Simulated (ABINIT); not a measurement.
# ZnSnO3 (R3c) in ABINIT: equation of state

How stiff is ZnSnO3 in PBE, and what volume does it want? The cell is scaled to several volumes.

Everything below comes from runs of ABINIT 10.8.3 (patched build). Logs are shortened: lines on timing, memory, paths and dates and some standing lists are left out, and cuts for length are marked. The log counts tension as positive stress, the text compression.

### Step 1. The crystal as given

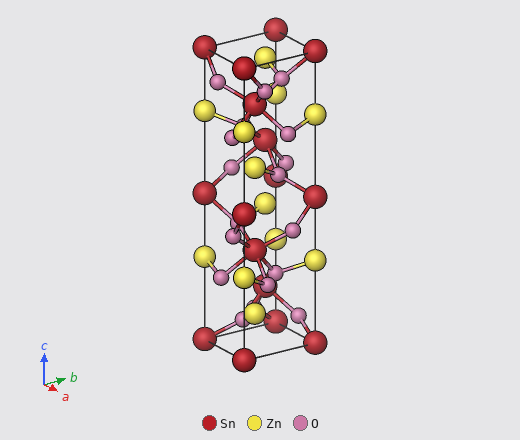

The structure, seen slightly off an axis (tin red, zinc yellow, oxygen pink).

The cell comes from a database or a generator and needn't be the stable form of this composition.

### Step 2. Equation of state, PBE

run.abi

```
# Datasets: one volume each
ndtset 7
scalecart1 3*0.9795861087
scalecart2 3*0.9864848297
scalecart3 3*0.9932883884
scalecart4 3*1.0000000000
scalecart5 3*1.0066227096
scalecart6 3*1.0131594038
scalecart7 3*1.0196128224

# Pseudopotentials
pp_dirpath "./"
pseudos "Sn.GGA_PBE-JTH.xml, Zn.GGA_PBE-JTH.xml, O.GGA_PBE-JTH.xml"

# Structure
acell 3*1.0 Angstrom
rprim
     2.6754450381     1.5446689129     4.7414820938
    -2.6754450381     1.5446689129     4.7414820938
     0.0000000000    -3.0893378259     4.7414820938
ntypat 3
znucl 50 30 8
natom 10
typat 1 1 2 2 3 3 3 3 3 3
xred
     0.5018440000     0.5018440000     0.5018440000
     0.0018440000     0.0018440000     0.0018440000
     0.7840720000     0.7840720000     0.7840720000
     0.2840720000     0.2840720000     0.2840720000
     0.3927690000     0.1071060000     0.7128080000
     0.7128080000     0.3927690000     0.1071060000
     0.1071060000     0.7128080000     0.3927690000
     0.2128080000     0.6071060000     0.8927690000
     0.6071060000     0.8927690000     0.2128080000
     0.8927690000     0.2128080000     0.6071060000

# Plane-wave basis
ecut 23.0
pawecutdg 45.0
pawxcdev 0
pawovlp 30

# k points
kptopt 1
ngkpt 6 6 6
nshiftk 1
shiftk 0.0 0.0 0.0

# Exchange and correlation
ixc 11

# Bands and occupations
nband 53
occopt 3
tsmear 0.00183747

# SCF cycle
nstep 100
tolvrs 1.0e-9

# Output
iomode 3
prtwf 0
prtden 0
prteig 0
prtebands 0
enunit 1
prtvol 2
```

Potentials or basis: JTH PAW PBE v2.0.

On the command line:

```sh
mpirun --bind-to none -np 4 abinit run.abi > log 2>&1
```

run.abo:

```text
.Version 10.8.3 of ABINIT
 DATASET    1 : space group R3 c (#161); Bravais hR (rhombohedral)
================================================================================
 Values of the parameters that define the memory need for DATASET  1.
     intxc =       0    ionmov =       0      iscf =      17    lmnmax =      18
     lnmax =       6     mgfft =      48  mpssoang =       3    mqgrid =    3001
     natom =      10  nloc_mem =       2    nspden =       1   nspinor =       1
    nsppol =       1      nsym =       6    n1xccc =       1    ntypat =       3
    occopt =       3   xclevel =       2
       mpw =        3970          nfft =      110592          nkpt =          32
Pmy_natom=         3
 PAW method is used; the additional fine FFT grid is defined by:
   mgfftf=        64    nfftf =    262144
================================================================================
================================================================================
[... 77 lines left out ...]
================================================================================
 Values of the parameters that define the memory need for DATASET  7.
     intxc =       0    ionmov =       0      iscf =      17    lmnmax =      18
     lnmax =       6     mgfft =      48  mpssoang =       3    mqgrid =    3001
     natom =      10  nloc_mem =       2    nspden =       1   nspinor =       1
    nsppol =       1      nsym =       6    n1xccc =       1    ntypat =       3
    occopt =       3   xclevel =       2
       mpw =        4447          nfft =      110592          nkpt =          32
Pmy_natom=         3
 PAW method is used; the additional fine FFT grid is defined by:
   mgfftf=        72    nfftf =    373248
================================================================================
================================================================================

--------------------------------------------------------------------------------
------------- Echo of variables that govern the present computation ------------
--------------------------------------------------------------------------------
 -outvars: echo values of preprocessed input variables --------
            acell      1.8897261259E+00  1.8897261259E+00  1.8897261259E+00 Bohr
              amu      1.18710000E+02  6.53900000E+01  1.59994000E+01
             ecut      2.30000000E+01 Hartree
           enunit           1
              ixc          11
           jdtset        1    2    3    4    5    6    7
         kptrlatt        6    0    0      0    6    0      0    0    6
          kptrlen1     5.94317837E+01
          kptrlen2     5.98503312E+01
          kptrlen3     6.02631051E+01
          kptrlen4     6.06703006E+01
          kptrlen5     6.10721024E+01
          kptrlen6     6.14686856E+01
          kptrlen7     6.18602165E+01
            natom          10
            nband          53
           ndtset           7
            ngfft          48      48      48
          ngfftdg1         64      64      64
[... 272 lines left out ...]

================================================================================

--- !BeginCycle
iteration_state: {dtset: 1, }
solver: {iscf: 17, nstep: 100, nline: 4, wfoptalg: 10, }
tolerances: {tolvrs: 1.00E-09, }
...
[... 2383 lines left out ...]
     iter   Etot(hartree)      deltaE(h)  residm     nres2
 ETOT  1  -362.32757038775    -3.623E+02 8.658E+00 3.487E+01
 ETOT  2  -365.19668436050    -2.869E+00 1.116E-01 1.281E+02
 ETOT  3  -365.11343627249     8.325E-02 2.777E-02 6.048E+01
 ETOT  4  -365.03436843184     7.907E-02 3.664E-02 1.705E+01
 ETOT  5  -365.03456398017    -1.955E-04 2.422E-02 7.751E+00
 ETOT  6  -365.03095207733     3.612E-03 2.384E-02 1.497E+00
 ETOT  7  -365.03786258512    -6.911E-03 8.936E-03 5.513E-01
 ETOT  8  -365.03849579398    -6.332E-04 1.030E-02 4.048E-01
 ETOT  9  -365.03841560057     8.019E-05 7.611E-03 3.292E-01
 ETOT 10  -365.03853623107    -1.206E-04 1.061E-02 2.332E-01
[... 41 further cycles ...]
 ETOT 52  -365.03814205179    -6.764E-10 4.272E-05 1.080E-07
 ETOT 53  -365.03814205184    -4.519E-11 5.562E-05 8.866E-08
 ETOT 54  -365.03814205166     1.824E-10 3.481E-05 4.062E-08
 ETOT 55  -365.03814205160     5.389E-11 4.512E-05 3.310E-08
 ETOT 56  -365.03814205176    -1.594E-10 2.829E-05 1.907E-07
 ETOT 57  -365.03814205155     2.145E-10 3.648E-05 2.935E-08
 ETOT 58  -365.03814205154     5.855E-12 2.618E-05 2.043E-09
 ETOT 59  -365.03814205157    -2.376E-11 2.949E-05 9.427E-09
 ETOT 60  -365.03814205157    -5.002E-12 2.607E-05 1.734E-09
 ETOT 61  -365.03814205157    -1.137E-13 2.380E-05 2.410E-10
[... 3043 lines left out ...]
-Cartesian components of stress tensor (GPa)         [Pressure= -9.7683E+00 GPa]
- sigma(1 1)=  1.03399956E+01  sigma(3 2)=  2.52994765E-09
- sigma(2 2)=  1.03399956E+01  sigma(3 1)=  0.00000000E+00
- sigma(3 3)=  8.62500611E+00  sigma(2 1)=  0.00000000E+00

== END DATASET(S) ==============================================================
================================================================================

 -outvars: echo values of variables after computation  --------
            acell      1.8897261259E+00  1.8897261259E+00  1.8897261259E+00 Bohr
           etotal1    -3.6503109910E+02
           etotal2    -3.6503559909E+02
           etotal3    -3.6503787039E+02
           etotal4    -3.6503814205E+02
           etotal5    -3.6503663645E+02
           etotal6    -3.6503355258E+02
           etotal7    -3.6502906470E+02
            fcart1     4.9839060136E-20  8.5920065816E-20  1.9631744171E-03
                       4.9839060136E-20  8.5920065816E-20  1.9631744171E-03
                      -9.2972770600E-21 -9.8745227771E-20 -6.3291614199E-04
                      -9.2972770600E-21 -9.8745227771E-20 -6.3291614199E-04
                       1.8893970308E-03  3.3926844176E-04 -4.4341942503E-04
                      -1.2385136047E-03  1.4666316056E-03 -4.4341942502E-04
                      -6.5088342613E-04 -1.8059000474E-03 -4.4341942505E-04
                       6.5088342613E-04 -1.8059000474E-03 -4.4341942505E-04
                      -1.8893970308E-03  3.3926844176E-04 -4.4341942503E-04
                       1.2385136047E-03  1.4666316056E-03 -4.4341942502E-04
[... 11 lines left out ...]
                      -6.5491492164E-20 -1.8153590227E-19  6.2487326534E-04
                       1.2890197405E-19 -2.2016404665E-20 -8.5925827495E-04
                       1.2890197405E-19 -2.2016404665E-20 -8.5925827495E-04
                       8.5490055832E-04 -1.4607642655E-04  7.8128336534E-05
                      -3.0094438288E-04  8.1340381449E-04  7.8128336540E-05
                      -5.5395617544E-04 -6.6732738795E-04  7.8128336530E-05
                       5.5395617544E-04 -6.6732738795E-04  7.8128336530E-05
                      -8.5490055832E-04 -1.4607642655E-04  7.8128336534E-05
                       3.0094438288E-04  8.1340381449E-04  7.8128336540E-05
            fcart4     1.4356981445E-20  3.4539026846E-20  5.3232052104E-05
                       1.4356981445E-20  3.4539026846E-20  5.3232052104E-05
                      -4.8683701519E-20 -1.9347424592E-19 -9.4353889643E-04
                      -1.5710391877E-19 -8.5054028671E-20 -9.4353889643E-04
                       4.0251092019E-04 -3.2271277568E-04  2.9676894811E-04
                       7.8222001761E-05  5.0994107003E-04  2.9676894811E-04
                      -4.80
```

Wall time 34 min (4 MPI ranks of Arm Neoverse V2, shared host); peak memory 1 GiB.

Results:

* Equilibrium volume: 11.67 Å³/atom
* Bulk modulus at fixed shape and positions: 170 GPa
* Pressure derivative of the bulk modulus: 4.8

Energy against volume, from the lowest point:
| volume (Å³/atom) | energy (meV/atom) |
| --- | --- |
| 11.052 | 19.16 |
| 11.287 | 6.92 |
| 11.522 | 0.74 |
| 11.757 | 0.00 |
| 11.992 | 4.10 |
| 12.227 | 12.49 |
| 12.462 | 24.70 |

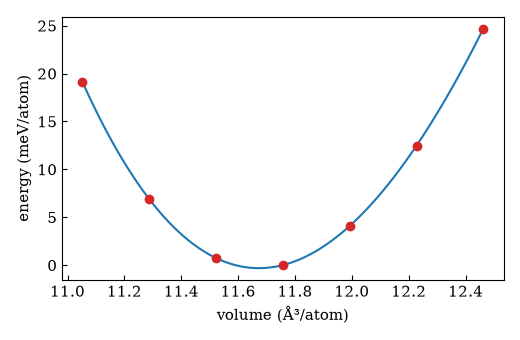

The points and the Birch-Murnaghan fit.

Caveat: pressures at fixed basis lie under the slope of the energies; the cell was scaled at fixed shape and fractional positions, which overstates the stiffness of a crystal with free parameters, most of all of layers and chains; the atomic spheres overlap.
